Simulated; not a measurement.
A periodic structure is given below.

```cif
data_structure
_symmetry_space_group_name_H-M 'P 1'
_symmetry_Int_Tables_number 1
_cell_length_a 3.8729
_cell_length_b 3.8729
_cell_length_c 3.8729
_cell_angle_alpha 90.000
_cell_angle_beta 90.000
_cell_angle_gamma 90.000
_cell_volume 58.09
loop_
_atom_site_label
_atom_site_type_symbol
_atom_site_fract_x
_atom_site_fract_y
_atom_site_fract_z
_atom_site_occupancy
Cu1 Cu 0.00000 0.50000 0.50000 1
Cu2 Cu 0.50000 0.00000 0.50000 1
Cu3 Cu 0.50000 0.50000 0.00000 1
Pd1 Pd 0.00000 0.00000 0.00000 1
```

Q: What crystal do these data define?

A: Its composition is Cu$_{3}$Pd. It is primitive cubic, space group Pm-3m (No. 221). The prototype is Cu₃Au (L1₂) type. It has 4 atoms to the cell (3 Cu, 1 Pd). Each Cu atom is coordinated by eight Cu and four Pd in a cuboctahedral arrangement (2.74 Å to Cu, 2.74 Å to Pd). About every Pd there are twelve Cu in a cuboctahedral arrangement at 2.74 Å. The bonds build a three-dimensional framework.

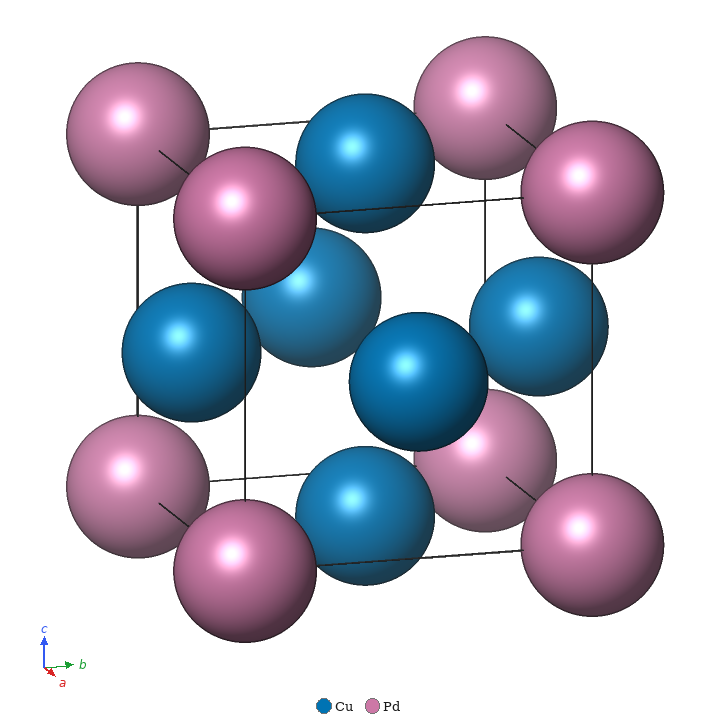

Crystal structure, spheres-only style, seen slightly off an axis. One conventional unit cell is outlined, and atoms on its boundary appear in each equivalent place. Colours: copper blue, palladium pink.

The structure comes from a structure as deposited in the Crystallography Open Database. The cell was then strained or its atoms displaced on purpose. The program was used for an electronic-structure calculation on it.

At this level of theory the cell isn't at rest (stretched, at -13 GPa), so its distances can differ from those at equilibrium, the more so the softer the solid.

The PBE single point behind this (4 atoms in its input) took 11 s (wall time) on one thread (processor not recorded). The program was a development build.
